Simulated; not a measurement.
Consider SnO2.

Input

```
crystal:
  lattice:
    - [4.73514617, 0.0, 0.0]
    - [0.0, 5.75091223, 0.0]
    - [0.0, 0.0, 5.24711425]
  atoms:
    - { symbol: Sn, position: [0.5, 0.66544775, 0.75] }
    - { symbol: Sn, position: [0.0, 0.83455225, 0.25] }
    - { symbol: Sn, position: [0.5, 0.33455225, 0.25] }
    - { symbol: Sn, position: [0.0, 0.16544775, 0.75] }
    - { symbol: O, position: [0.73030504, 0.60712347, 0.07860358] }
    - { symbol: O, position: [0.23030504, 0.89287653, 0.92139642] }
    - { symbol: O, position: [0.76969496, 0.89287653, 0.57860358] }
    - { symbol: O, position: [0.26969496, 0.60712347, 0.42139642] }
    - { symbol: O, position: [0.73030504, 0.39287653, 0.57860358] }
    - { symbol: O, position: [0.23030504, 0.10712347, 0.42139642] }
    - { symbol: O, position: [0.76969496, 0.10712347, 0.07860358] }
    - { symbol: O, position: [0.26969496, 0.39287653, 0.92139642] }
basis:
  ecutwfc: 420
kpoints:
  mp_grid: { grid: [6, 6, 6] }
hamiltonian:
  xc: pbe
scf:
  occupations: { method: gaussian, width: 0.02 }
output:
  forces: true
  stress: true
  eigenvalues: true
  write_density: true
  write_potential: true
  elf: true
  volumetric_format: npy
relax:
  adjacent_minimum: "off"
  f_tol: 0.005
  max_steps: 80
  cell: { stress_tol: 0.05 }
```

Launched as:

```sh
dft run input.yaml --threads 2 --pin off --max-ram 5120MiB --backend cpu --events-out ev --progress --plain --runs-dir out
```

Below, planes, directions and counts refer to the conventional cell (a = 4.79 Å, b = 5.82 Å, c = 5.31 Å, α = 90.00°, β = 90.00°, γ = 90.00°).

The fields are those of the relaxed geometry.

Space group Pbcn; a cell that goes back to a database of computed crystals (as listed there, or changed since), not necessarily the ambient phase.

Level of theory: DFT PBE, scalar-relativistic, plane waves, PAW.

Q: What can the converged valence pseudo-density and electron localisation function tell about the bonding?

A: Sn–O (2.09 Å): the density is about 0.63 e/Å³ at the midpoint; the ELF peaks at about 0.80 in the valence shell of O, 0.6 Å from its nucleus, and is about 0.25 at the midpoint: no localised pair shows between them.

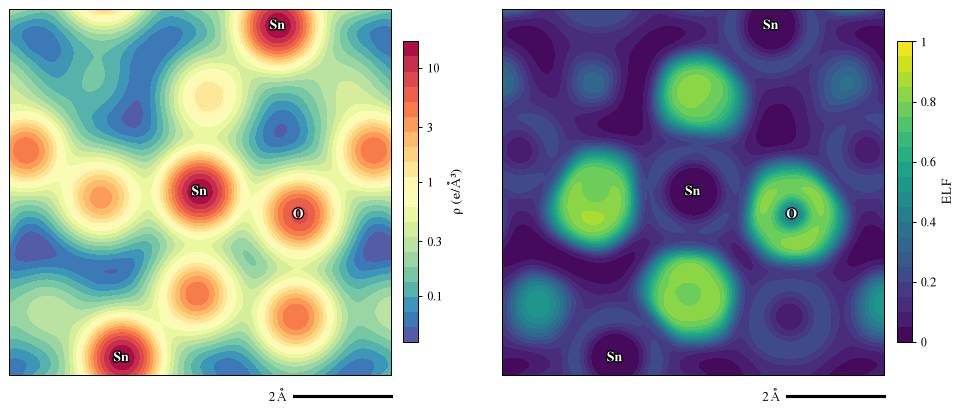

Computed valence pseudo-density and electron localisation function on the (111) plane of the conventional cell, in this order. Atoms just off the plane (Sn, 0.5 Å away and O, 0.4 Å away) can leave unmarked features too.

The density is the valence pseudo-density of a PAW calculation; it isn't the true density close to the nuclei.

Cost: a run of the PBE cell relaxation behind this (12 atoms in its input) took 2.9 min on 2 threads of Intel Xeon at 2.7 GHz, with a peak memory of 0.77 GiB. The host was shared with other jobs. The program was a development build.
